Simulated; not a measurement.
# TaN: geometry relaxation (part 4 of 4)

TaN (slab, 40 atoms in the cell); DFT PBEsol, scalar-relativistic, plane waves, PAW, no spin polarisation; cutoff 420 eV, 3×8×1 k-mesh, Gaussian smearing of 0.1 eV. The structure derives from an entry of the Crystallography Open Database. The input holds or restrains some coordinates. It belongs to a series of runs on one base structure; here: stripe over 1 of 3 cells, two steps.

## Trajectory as extended XYZ, continued
```
40
Lattice="13.1271 0.0000 0.0000 0.0000 4.3757 0.0000 0.0000 0.0000 18.5635" Properties=species:S:1:pos:R:3:forces:R:3 step=4 energy=-203728.03729
Ta    2.1878    0.0000    1.5000   -0.0891   0.0000   1.8765
N     0.0000    0.0000    1.5000   -0.4271   0.0000  -2.1446
Ta    2.0697    2.1878    3.6156   -0.2700   0.0000   0.2763
N    -0.1014    2.1878    3.6514   -0.2536   0.0000   0.1844
Ta    0.1182    0.0000    3.6156    0.2700   0.0000   0.2763
N     2.2892    0.0000    3.6514    0.2536   0.0000   0.1844
Ta    0.0000    2.1878    1.5000    0.0891   0.0000   1.8765
N     2.1878    2.1878    1.5000    0.4271   0.0000  -2.1446
Ta    6.5635    0.0000    1.5000   -0.0353   0.0000   1.0728
N     4.3757    0.0000    1.5000   -0.0095   0.0000  -1.2662
Ta    6.4701    2.1878    3.7107    0.2638   0.0000  -0.1889
N     4.2825    2.1878    3.6306   -0.5102   0.0000   0.0117
Ta    4.4478    0.0000    3.7085    0.2568   0.0000   0.0791
N     6.6588    0.0000    3.6235    0.1171   0.0000   0.1543
Ta    4.3757    2.1878    1.5000    0.0428   0.0000   1.5422
N     6.5635    2.1878    1.5000   -0.0969   0.0000  -0.9153
Ta   10.9392    0.0000    1.5000   -0.0428   0.0000   1.5422
N     8.7514    0.0000    1.5000    0.0969   0.0000  -0.9153
Ta   10.8671    2.1878    3.7085   -0.2568   0.0000   0.0791
N     8.6561    2.1878    3.6235   -0.1171   0.0000   0.1543
Ta    8.8448    0.0000    3.7107   -0.2638   0.0000  -0.1889
N    11.0324    0.0000    3.6306    0.5102   0.0000   0.0117
Ta    8.7514    2.1878    1.5000    0.0353   0.0000   1.0728
N    10.9392    2.1878    1.5000    0.0095   0.0000  -1.2662
Ta    2.4612    0.0000    5.9687   -0.2558   0.0000  -0.2712
N     0.0219    0.0000    5.7939   -0.2608   0.0000   0.2727
Ta   -0.2734    2.1878    5.9687    0.2558   0.0000  -0.2712
N     2.1659    2.1878    5.7939    0.2608   0.0000   0.2727
Ta    6.6129    0.0000    5.7489   -0.0193   0.0000  -0.0101
N     4.5435    0.0000    6.0461   -0.2573   0.0000  -0.1871
Ta    4.5552    2.1878    5.7981   -0.4695   0.0000   0.1633
N     6.6107    2.1878    6.1895    0.1186   0.0000  -0.3807
Ta   10.7598    0.0000    5.7981    0.4695   0.0000   0.1633
N     8.7042    0.0000    6.1895   -0.1186   0.0000  -0.3807
Ta    8.7020    2.1878    5.7489    0.0193   0.0000  -0.0101
N    10.7714    2.1878    6.0461    0.2573   0.0000  -0.1871
Ta    2.0397    2.1878    7.8459    0.2948   0.0000  -0.4143
N    -0.0163    2.1878    8.0964    0.2269   0.0000   0.1475
Ta    0.1481    0.0000    7.8459   -0.2948   0.0000  -0.4143
N     2.2041    0.0000    8.0964   -0.2269   0.0000   0.1475
40
Lattice="13.1271 0.0000 0.0000 0.0000 4.3757 0.0000 0.0000 0.0000 18.5635" Properties=species:S:1:pos:R:3:forces:R:3 step=5 energy=-203728.19614
Ta    2.1878    0.0000    1.5000   -0.0936   0.0000   1.9557
N     0.0000    0.0000    1.5000   -0.4335   0.0000  -2.0159
Ta    2.0469    2.1878    3.6245   -0.0689   0.0000   0.0581
N    -0.1203    2.1878    3.6556   -0.2945   0.0000  -0.0128
Ta    0.1410    0.0000    3.6245    0.0689   0.0000   0.0581
N     2.3081    0.0000    3.6556    0.2945   0.0000  -0.0128
Ta    0.0000    2.1878    1.5000    0.0936   0.0000   1.9557
N     2.1878    2.1878    1.5000    0.4335   0.0000  -2.0159
Ta    6.5635    0.0000    1.5000   -0.0413   0.0000   1.1267
N     4.3757    0.0000    1.5000   -0.0037   0.0000  -1.3252
Ta    6.4631    2.1878    3.6950    0.0560   0.0000  -0.0303
N     4.2530    2.1878    3.6316   -0.2820   0.0000  -0.0093
Ta    4.4617    0.0000    3.7057    0.1057   0.0000   0.0366
N     6.6693    0.0000    3.6214    0.2112   0.0000   0.1379
Ta    4.3757    2.1878    1.5000    0.0689   0.0000   1.6215
N     6.5635    2.1878    1.5000   -0.0948   0.0000  -1.0825
Ta   10.9392    0.0000    1.5000   -0.0689   0.0000   1.6215
N     8.7514    0.0000    1.5000    0.0948   0.0000  -1.0825
Ta   10.8532    2.1878    3.7057   -0.1057   0.0000   0.0366
N     8.6456    2.1878    3.6214   -0.2112   0.0000   0.1379
Ta    8.8518    0.0000    3.6950   -0.0560   0.0000  -0.0303
N    11.0619    0.0000    3.6316    0.2820   0.0000  -0.0093
Ta    8.7514    2.1878    1.5000    0.0413   0.0000   1.1267
N    10.9392    2.1878    1.5000    0.0037   0.0000  -1.3252
Ta    2.4366    0.0000    5.9480   -0.1689   0.0000  -0.1302
N     0.0113    0.0000    5.7892   -0.0995   0.0000   0.2123
Ta   -0.2488    2.1878    5.9480    0.1689   0.0000  -0.1302
N     2.1765    2.1878    5.7892    0.0995   0.0000   0.2123
Ta    6.6018    0.0000    5.7410   -0.0941   0.0000  -0.0989
N     4.5176    0.0000    6.0236   -0.0639   0.0000  -0.0997
Ta    4.5275    2.1878    5.7990   -0.1982   0.0000  -0.0028
N     6.6056    2.1878    6.1321    0.1536   0.0000  -0.1993
Ta   10.7874    0.0000    5.7990    0.1982   0.0000  -0.0028
N     8.7093    0.0000    6.1321   -0.1536   0.0000  -0.1993
Ta    8.7131    2.1878    5.7410    0.0941   0.0000  -0.0989
N    10.7973    2.1878    6.0236    0.0639   0.0000  -0.0997
Ta    2.0631    2.1878    7.8340   -0.0592   0.0000  -0.2773
N     0.0079    2.1878    8.0832    0.0271   0.0000   0.1348
Ta    0.1247    0.0000    7.8340    0.0592   0.0000  -0.2773
N     2.1799    0.0000    8.0832   -0.0271   0.0000   0.1348
40
Lattice="13.1271 0.0000 0.0000 0.0000 4.3757 0.0000 0.0000 0.0000 18.5635" Properties=species:S:1:pos:R:3:forces:R:3 step=6 energy=-203728.25736
Ta    2.1878    0.0000    1.5000   -0.1049   0.0000   1.9779
N     0.0000    0.0000    1.5000   -0.4321   0.0000  -1.9103
Ta    1.9944    2.1878    3.6272    0.6556   0.0000  -0.0270
N    -0.1807    2.1878    3.6482   -0.0266   0.0000  -0.1888
Ta    0.1934    0.0000    3.6272   -0.6556   0.0000  -0.0270
N     2.3686    0.0000    3.6482    0.0266   0.0000  -0.1888
Ta    0.0000    2.1878    1.5000    0.1049   0.0000   1.9779
N     2.1878    2.1878    1.5000    0.4321   0.0000  -1.9103
Ta    6.5635    0.0000    1.5000   -0.1356   0.0000   1.2942
N     4.3757    0.0000    1.5000    0.0079   0.0000  -1.4362
Ta    6.4288    2.1878    3.6696    0.2853   0.0000   0.0093
N     4.1886    2.1878    3.6235   -0.0029   0.0000  -0.0399
Ta    4.5036    0.0000    3.6962   -0.3401   0.0000  -0.1306
N     6.7187    0.0000    3.6131    0.2571   0.0000   0.0967
Ta    4.3757    2.1878    1.5000    0.0754   0.0000   1.7459
N     6.5635    2.1878    1.5000   -0.1168   0.0000  -1.3768
Ta   10.9392    0.0000    1.5000   -0.0754   0.0000   1.7459
N     8.7514    0.0000    1.5000    0.1168   0.0000  -1.3768
Ta   10.8113    2.1878    3.6962    0.3401   0.0000  -0.1306
N     8.5962    2.1878    3.6131   -0.2571   0.0000   0.0967
Ta    8.8861    0.0000    3.6696   -0.2853   0.0000   0.0093
N    11.1264    0.0000    3.6235    0.0029   0.0000  -0.0399
Ta    8.7514    2.1878    1.5000    0.1356   0.0000   1.2942
N    10.9392    2.1878    1.5000   -0.0079   0.0000  -1.4362
Ta    2.4272    0.0000    5.9162   -0.2075   0.0000  -0.0012
N     0.0031    0.0000    5.7765    0.0321   0.0000   0.1121
Ta   -0.2393    2.1878    5.9162    0.2075   0.0000  -0.0012
N     2.1847    2.1878    5.7765   -0.0321   0.0000   0.1121
Ta    6.5829    0.0000    5.7115   -0.1117   0.0000  -0.0681
N     4.4974    0.0000    5.9912    0.0551   0.0000   0.0312
Ta    4.5128    2.1878    5.7770   -0.0206   0.0000  -0.0739
N     6.6162    2.1878    6.0545    0.0111   0.0000  -0.0110
Ta   10.8021    0.0000    5.7770    0.0206   0.0000  -0.0739
N     8.6987    0.0000    6.0545   -0.0111   0.0000  -0.0110
Ta    8.7320    2.1878    5.7115    0.1117   0.0000  -0.0681
N    10.8176    2.1878    5.9912   -0.0551   0.0000   0.0312
Ta    2.0633    2.1878    7.8069    0.0017   0.0000  -0.0519
N     0.0163    2.1878    8.0636   -0.0347   0.0000   0.0490
Ta    0.1245    0.0000    7.8069   -0.0017   0.0000  -0.0519
N     2.1716    0.0000    8.0636    0.0347   0.0000   0.0490
40
Lattice="13.1271 0.0000 0.0000 0.0000 4.3757 0.0000 0.0000 0.0000 18.5635" Properties=species:S:1:pos:R:3:forces:R:3 step=7 energy=-203728.29896
Ta    2.1878    0.0000    1.5000   -0.1195   0.0000   1.8633
N     0.0000    0.0000    1.5000   -0.4140   0.0000  -1.9513
Ta    2.0198    2.1878    3.6245    0.1252   0.0000   0.0316
N    -0.1720    2.1878    3.6317   -0.0455   0.0000   0.0019
Ta    0.1681    0.0000    3.6245   -0.1252   0.0000   0.0316
N     2.3598    0.0000    3.6317    0.0455   0.0000   0.0019
Ta    0.0000    2.1878    1.5000    0.1195   0.0000   1.8633
N     2.1878    2.1878    1.5000    0.4140   0.0000  -1.9513
Ta    6.5635    0.0000    1.5000   -0.1884   0.0000   1.3535
N     4.3757    0.0000    1.5000   -0.0417   0.0000  -1.5149
Ta    6.4339    2.1878    3.6711    0.1639   0.0000  -0.0110
N     4.1993    2.1878    3.6145   -0.1176   0.0000   0.0395
Ta    4.4952    0.0000    3.6853   -0.1176   0.0000  -0.0201
N     6.7281    0.0000    3.6157    0.1006   0.0000   0.0391
Ta    4.3757    2.1878    1.5000    0.0814   0.0000   1.6251
N     6.5635    2.1878    1.5000   -0.1138   0.0000  -1.3838
Ta   10.9392    0.0000    1.5000   -0.0814   0.0000   1.6251
N     8.7514    0.0000    1.5000    0.1138   0.0000  -1.3838
Ta   10.8197    2.1878    3.6853    0.1176   0.0000  -0.0201
N     8.5868    2.1878    3.6157   -0.1006   0.0000   0.0391
Ta    8.8810    0.0000    3.6711   -0.1639   0.0000  -0.0110
N    11.1156    0.0000    3.6145    0.1176   0.0000   0.0395
Ta    8.7514    2.1878    1.5000    0.1884   0.0000   1.3535
N    10.9392    2.1878    1.5000    0.0417   0.0000  -1.5149
Ta    2.3982    0.0000    5.9164   -0.0242   0.0000  -0.0205
N     0.0009    0.0000    5.7875    0.0300   0.0000  -0.0208
Ta   -0.2103    2.1878    5.9164    0.0242   0.0000  -0.0205
N     2.1869    2.1878    5.7875   -0.0300   0.0000  -0.0208
Ta    6.5710    0.0000    5.7062   -0.0589   0.0000  -0.0325
N     4.4827    0.0000    5.9844   -0.0055   0.0000   0.0224
Ta    4.5094    2.1878    5.7675    0.0003   0.0000  -0.0297
N     6.6199    2.1878    6.0389   -0.0276   0.0000   0.0376
Ta   10.8055    0.0000    5.7675   -0.0003   0.0000  -0.0297
N     8.6951    0.0000    6.0389    0.0276   0.0000   0.0376
Ta    8.7439    2.1878    5.7062    0.0589   0.0000  -0.0325
N    10.8322    2.1878    5.9844    0.0055   0.0000   0.0224
Ta    2.0621    2.1878    7.8149    0.0349   0.0000  -0.0002
N     0.0135    2.1878    8.0729   -0.0386   0.0000  -0.0302
Ta    0.1258    0.0000    7.8149   -0.0349   0.0000  -0.0002
N     2.1743    0.0000    8.0729    0.0386   0.0000  -0.0302
40
Lattice="13.1271 0.0000 0.0000 0.0000 4.3757 0.0000 0.0000 0.0000 18.5635" Properties=species:S:1:pos:R:3:forces:R:3 step=8 energy=-203728.30475
Ta    2.1878    0.0000    1.5000   -0.1266   0.0000   1.8204
N     0.0000    0.0000    1.5000   -0.4120   0.0000  -1.9615
Ta    2.0222    2.1878    3.6247    0.0335   0.0000  -0.0017
N    -0.1753    2.1878    3.6258   -0.0160   0.0000   0.0121
Ta    0.1656    0.0000    3.6247   -0.0335   0.0000  -0.0017
N     2.3632    0.0000    3.6258    0.0160   0.0000   0.0121
Ta    0.0000    2.1878    1.5000    0.1266   0.0000   1.8204
N     2.1878    2.1878    1.5000    0.4120   0.0000  -1.9615
Ta    6.5635    0.0000    1.5000   -0.2117   0.0000   1.4188
N     4.3757    0.0000    1.5000   -0.0562   0.0000  -1.5353
Ta    6.4385    2.1878    3.6716    0.0339   0.0000  -0.0242
N     4.1899    2.1878    3.6169   -0.0330   0.0000  -0.0095
Ta    4.4924    0.0000    3.6825   -0.0083   0.0000  -0.0085
N     6.7350    0.0000    3.6204    0.0467   0.0000   0.0042
Ta    4.3757    2.1878    1.5000    0.1057   0.0000   1.6603
N     6.5635    2.1878    1.5000   -0.1049   0.0000  -1.3938
Ta   10.9392    0.0000    1.5000   -0.1057   0.0000   1.6603
N     8.7514    0.0000    1.5000    0.1049   0.0000  -1.3938
Ta   10.8225    2.1878    3.6825    0.0083   0.0000  -0.0085
N     8.5799    2.1878    3.6204   -0.0467   0.0000   0.0042
Ta    8.8764    0.0000    3.6716   -0.0339   0.0000  -0.0242
N    11.1250    0.0000    3.6169    0.0330   0.0000  -0.0095
Ta    8.7514    2.1878    1.5000    0.2117   0.0000   1.4188
N    10.9392    2.1878    1.5000    0.0562   0.0000  -1.5353
Ta    2.3929    0.0000    5.9063    0.0008   0.0000   0.0038
N     0.0092    0.0000    5.7820   -0.0257   0.0000   0.0260
Ta   -0.2051    2.1878    5.9063   -0.0008   0.0000   0.0038
N     2.1786    2.1878    5.7820    0.0257   0.0000   0.0260
Ta    6.5633    0.0000    5.7072    0.0202   0.0000  -0.0141
N     4.4784    0.0000    5.9832   -0.0064   0.0000   0.0095
Ta    4.5082    2.1878    5.7638    0.0129   0.0000   0.0004
N     6.6191    2.1878    6.0419   -0.0048   0.0000   0.0003
Ta   10.8067    0.0000    5.7638   -0.0129   0.0000   0.0004
N     8.6959    0.0000    6.0419    0.0048   0.0000   0.0003
Ta    8.7516    2.1878    5.7072   -0.0202   0.0000  -0.0141
N    10.8365    2.1878    5.9832    0.0064   0.0000   0.0095
Ta    2.0645    2.1878    7.8083   -0.0149   0.0000  -0.0141
N     0.0130    2.1878    8.0617   -0.0301   0.0000   0.0070
Ta    0.1234    0.0000    7.8083    0.0149   0.0000  -0.0141
N     2.1748    0.0000    8.0617    0.0301   0.0000   0.0070
40
Lattice="13.1271 0.0000 0.0000 0.0000 4.3757 0.0000 0.0000 0.0000 18.5635" Properties=species:S:1:pos:R:3:forces:R:3 step=9 energy=-203728.30575
Ta    2.1878    0.0000    1.5000   -0.1301   0.0000   1.8426
N     0.0000    0.0000    1.5000   -0.4032   0.0000  -1.9585
Ta    2.0227    2.1878    3.6255   -0.0048   0.0000   0.0036
N    -0.1777    2.1878    3.6282    0.0077   0.0000  -0.0109
Ta    0.1651    0.0000    3.6255    0.0048   0.0000   0.0036
N     2.3655    0.0000    3.6282   -0.0077   0.0000  -0.0109
Ta    0.0000    2.1878    1.5000    0.1301   0.0000   1.8426
N     2.1878    2.1878    1.5000    0.4032   0.0000  -1.9585
Ta    6.5635    0.0000    1.5000   -0.2445   0.0000   1.4362
N     4.3757    0.0000    1.5000   -0.0649   0.0000  -1.5452
Ta    6.4379    2.1878    3.6673    0.0111   0.0000   0.0025
N     4.1847    2.1878    3.6150   -0.0041   0.0000   0.0072
Ta    4.4926    0.0000    3.6810    0.0105   0.0000  -0.0121
N     6.7420    0.0000    3.6190    0.0016   0.0000   0.0075
Ta    4.3757    2.1878    1.5000    0.0974   0.0000   1.6613
N     6.5635    2.1878    1.5000   -0.1061   0.0000  -1.4336
Ta   10.9392    0.0000    1.5000   -0.0974   0.0000   1.6613
N     8.7514    0.0000    1.5000    0.1061   0.0000  -1.4336
Ta   10.8223    2.1878    3.6810   -0.0105   0.0000  -0.0121
N     8.5729    2.1878    3.6190   -0.0016   0.0000   0.0075
Ta    8.8770    0.0000    3.6673   -0.0111   0.0000   0.0025
N    11.1302    0.0000    3.6150    0.0041   0.0000   0.0072
Ta    8.7514    2.1878    1.5000    0.2445   0.0000   1.4362
N    10.9392    2.1878    1.5000    0.0649   0.0000  -1.5452
Ta    2.3922    0.0000    5.9088    0.0023   0.0000  -0.0012
N     0.0043    0.0000    5.7844   -0.0016   0.0000   0.0060
Ta   -0.2043    2.1878    5.9088   -0.0023   0.0000  -0.0012
N     2.1835    2.1878    5.7844    0.0016   0.0000   0.0060
Ta    6.5643    0.0000    5.7035   -0.0127   0.0000  -0.0104
N     4.4776    0.0000    5.9826   -0.0001   0.0000   0.0064
Ta    4.5113    2.1878    5.7600   -0.0022   0.0000   0.0018
N     6.6205    2.1878    6.0388   -0.0099   0.0000   0.0066
Ta   10.8036    0.0000    5.7600    0.0022   0.0000   0.0018
N     8.6944    0.0000    6.0388    0.0099   0.0000   0.0066
Ta    8.7506    2.1878    5.7035    0.0127   0.0000  -0.0104
N    10.8373    2.1878    5.9826    0.0001   0.0000   0.0064
Ta    2.0628    2.1878    7.8100    0.0031   0.0000  -0.0019
N     0.0095    2.1878    8.0650    0.0117   0.0000  -0.0079
Ta    0.1251    0.0000    7.8100   -0.0031   0.0000  -0.0019
N     2.1783    0.0000    8.0650   -0.0117   0.0000  -0.0079
```

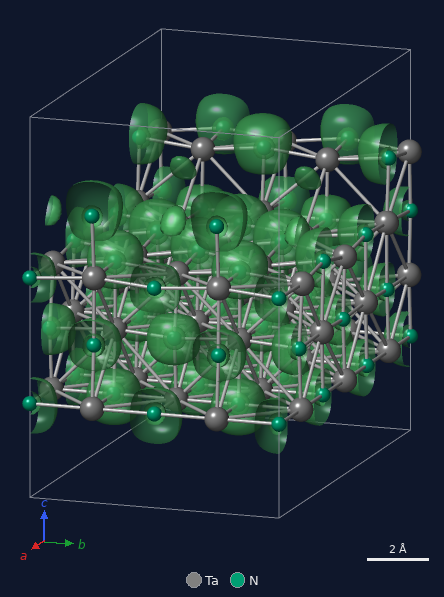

Figure 1. Isosurface of the electron localisation function at 0.6 (green), seen slightly off an axis. Only the valence region is drawn (cores and ρ < 0.01 e/Å³ removed). Sticks mark near contacts. Profiles from the grid: Ta–N (2.03 Å): the ELF peaks at about 0.80 in the valence shell of N, 0.6 Å from its nucleus, and drops to about 0.25 between the two atoms (a polar contact without a shared pair, in a metal). Ta–Ta (2.84 Å): the ELF is about 0.35 at the midpoint (no shared electron pair). The plotted fields are those of the smooth pseudo-waves, so they aren't physical inside the PAW spheres.

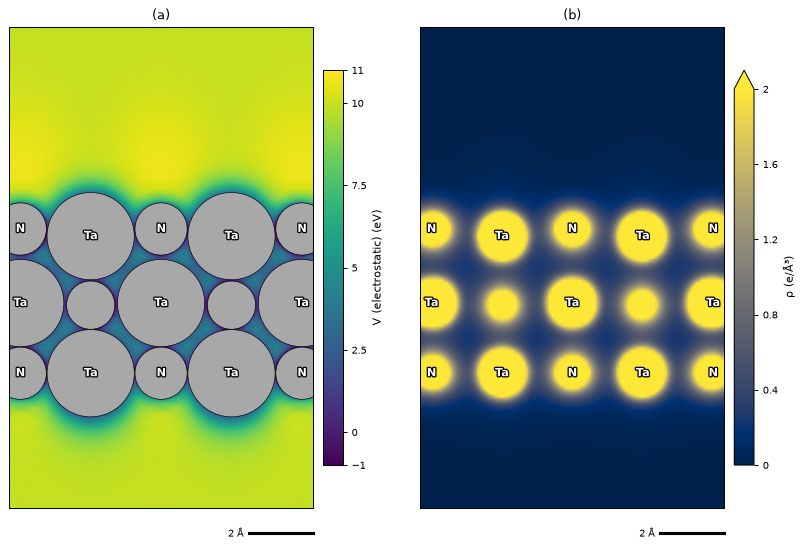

Figure 2. (a) electrostatic potential (local pseudopotential plus Hartree) felt by an electron; (b) valence charge density (pseudo) on the (100) plane of the calculation cell, a cut from vacuum to vacuum. Grey discs, where drawn, cover atomic cores. Atoms in the plane: N and Ta. Ta–N (2.18 Å): ρ at the midpoint is about 0.59 e/Å³. Ta–N (2.18 Å): ρ is about 0.59 e/Å³ halfway. The density dies away to nearly zero in the vacuum.

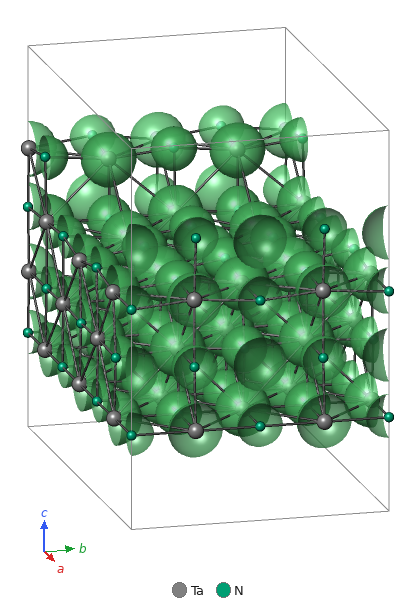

Figure 3. Isosurface of the valence pseudo-density at 1 e/Å³ (green), seen slightly off an axis. Sticks mark near contacts. At this value the density breaks into separate islands; it holds about 65 % of the electrons treated as valence (semicore included). It is pinched off along the Ta–N (2.03 Å), Ta–Ta (2.84 Å), Ta–N (2.09 Å) and Ta–N (2.13 Å) contacts. On the grid the lowest density along these lines, outside the cores, is 0.83 e/Å³ (Ta–N, 2.03 Å), 0.35 e/Å³ (Ta–Ta, 2.84 Å), 0.72 e/Å³ (Ta–N, 2.09 Å) and 0.66 e/Å³ (Ta–N, 2.13 Å).

## Results in brief

- outcome: converged under the restraints of the input
- electrons treated: 360
- free energy: −203728.3057 eV
- Fermi energy: 6.283 eV
- gap on the k-point mesh: none (metallic)
- final volume: 1066.29 Å³
- largest force (length of the vector) at the end, held atoms and coordinates included: 2.000 eV/Å
- hardware: 4 threads of Intel Xeon (Granite Rapids), 32 GiB of memory available, shared host
- wall time: 7 min (CPU time 28 min)
- peak memory: 4.9 GiB

## Remarks

Warnings of the run: the density in the vacuum is higher than it should be, so vacuum levels may be off; the exchange-correlation potential is rough where the density is thin. Spin–orbit coupling is left out, which matters for Ta.
